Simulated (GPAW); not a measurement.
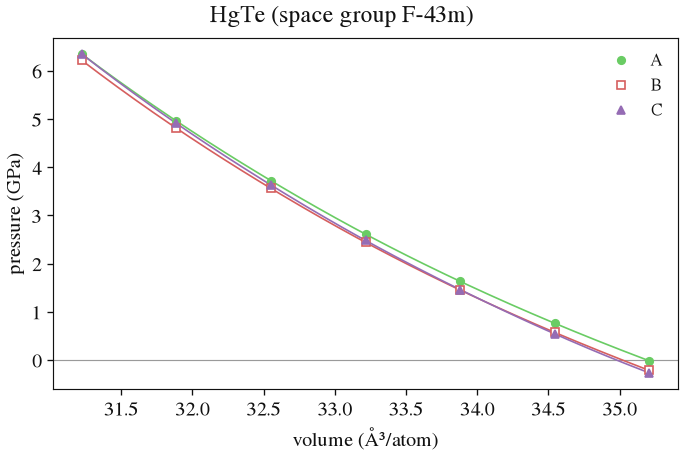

The figure shows the pressure against volume, with one curve for each functional, for HgTe (space group F-43m). The labels are replaced by letters. In alphabetical order the cases are: PBE + D4; PBEint; r2SCAN + D3(BJ).

Calculation (GPAW 26.7.0): PAW DFT in plane waves, on a grid or in atomic orbitals, no spin polarisation; energies at scaled volumes of the given cell, shape and fractions fixed, counted from the fit's minimum, third-order Birch-Murnaghan fit. All runs: no spin polarisation.

- k mesh: 6×6×6
- occupations: Fermi–Dirac
- smearing width: 0.05 eV
- wave cutoff: 600 eV

**Which letter stands for which functional?**

A: PBEint; B: PBE + D4; C: r2SCAN + D3(BJ).

Caveats: the fit and the printed pressures may not fully agree, or the minimum may lie near the end of the range (PBEint, r2SCAN + D3(BJ)); spin-orbit coupling left out, heavy elements.

Time and hardware: 3 timed runs behind this (inputs of 2 atoms) needed 82 s to 8.8 min of wall time each, on one thread of Intel Xeon Platinum 8488C (Sapphire Rapids). The hosts were shared with other jobs, which can slow a run.
